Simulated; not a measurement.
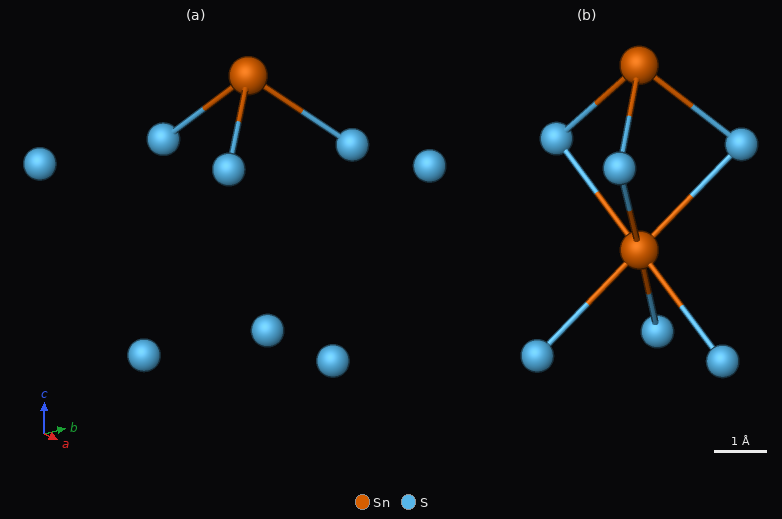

Left: perfect SnS$_{2}$. Right: the same region with one point defect, after relaxing the atoms in a supercell of 27 sites. A ball-and-stick model of the atoms within 3.8 Å of one point, seen slightly off an axis.

These are results of DFT PBE, scalar-relativistic, plane waves, PAW, not measurements. (plane-wave cutoff 420 eV; k-point mesh 2 × 2 × 2; occupations gaussian; smearing width 0.01 eV; mesh shifted by (0.5, 0.5, 0.5); no spin polarisation) The cell is small and the k-mesh coarse, so the numbers are rough. The axes drawn are those of the host's conventional cell.

Which defect is it?

Answer. An extra tin atom is put between the host's atoms (an interstitial).

The charge state of the cell is 0.

How does the lattice respond?

Answer. The Sn atom starts at a place that has, in the undisturbed host, about 4 S at 2.43 to 2.69 Å around it and ends with 6 S at 2.86 to 2.87 Å. Of the host's atoms, a tin atom moves furthest from its site, by 0.20 Å. The Sn atom itself moves about 2.22 Å from where it was put, the exact value depending on how a shift of the host is counted.

Wall-clock times, where recorded: PBE single point (27 atoms), 3.7 s on 4 threads of Intel Xeon 6975P-C (Granite Rapids); PBE relaxation (28 atoms), 5.9 min on 4 threads of Intel Xeon Platinum 8488C (Sapphire Rapids). Each time covers all that its run computed. The machines were shared, so the times are rough. The program was a development build.
